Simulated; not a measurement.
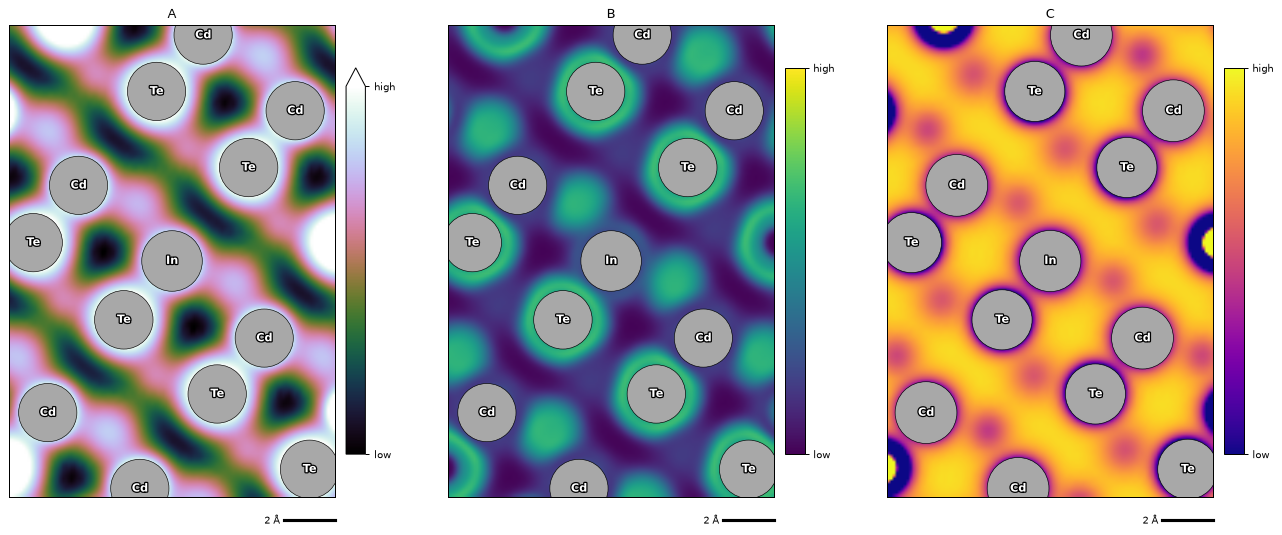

Cd23InTe24 (cell with a defect): 3 fields on the (101̄) plane of the calculation cell, with unlabelled colour scales. Grey discs cover the atomic cores.

Spin-polarised.

These are results of an electronic-structure code, DFT PBE, scalar-relativistic, plane waves, PAW, not measurements.

Q: Which field does each panel show? The fields are: electron localisation function, electrostatic potential energy of an electron and valence pseudo-density.

A: Panel A: valence pseudo-density. Panel B: electron localisation function. Panel C: electrostatic potential energy of an electron (low next to the atoms, rising into the space between them). From the grid: Cd–Te (2.87 Å): ρ at the midpoint is about 0.32 e/Å³; the ELF is about 0.50 at the midpoint and 0.15 at its lowest between the atoms. In–Te (2.99 Å): ρ at the midpoint is about 0.28 e/Å³; the ELF peaks at about 0.70 in the valence shell of Te, 1.3 Å from its nucleus, and is about 0.55 at the midpoint.

Timing: the PBE relaxation behind this (48 atoms in its input) took 13 min of wall time on 4 threads of Intel Xeon Platinum 8488C (Sapphire Rapids), with a peak memory of 7.7 GiB. The host was shared, and the program was a development build.
